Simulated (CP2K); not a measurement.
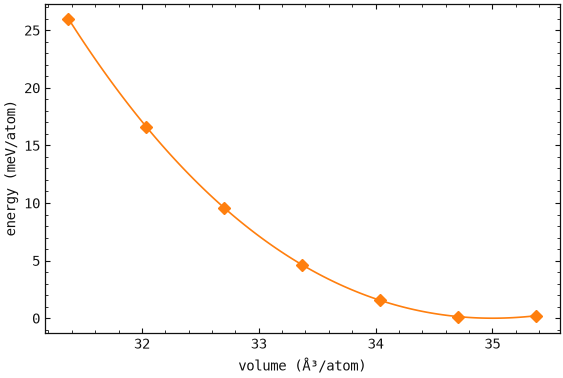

The figure shows the energy against volume.

Calculation (CP2K 2026.2): DFT in Gaussian orbitals with a plane-wave density, no spin polarisation; energies at scaled volumes of the given cell, shape and fractions fixed, counted from the fit's minimum, third-order Birch-Murnaghan fit. Level: PBE.

Q: For which of these solids was it computed?
A. HgS, Fm-3m (No. 225)
B. Si₂Mo, I4/mmm (No. 139)
C. TlCl, Fm-3m (No. 225)

A: C, TlCl: energy from 0.14 meV/atom to 26.01 meV/atom, V0 35 Å³/atom, B0 17.8 GPa. The others give: Si₂Mo, energy from 0.30 meV/atom to 53.88 meV/atom, V0 13.61 Å³/atom, B0 208 GPa; HgS, energy from 0.00 meV/atom to 18.46 meV/atom, V0 21.73 Å³/atom, B0 67 GPa.

For HgS, limits of the calculation: spin-orbit coupling left out, heavy elements.

For Si₂Mo, limits of the calculation: the atomic fractions, and in a volume scan the shape, are frozen while scaling, which makes layered, chain and framework solids too stiff.

For TlCl, limits of the calculation: spin-orbit coupling left out, heavy elements.

Timing: 3 timed runs behind this (PBE equation of state; inputs of 2 to 3 atoms) took 4 to 24 min of wall time each, on one thread of Arm Neoverse V1 or Intel Xeon Platinum 8488C (Sapphire Rapids). The hosts were shared, so the times are rough.
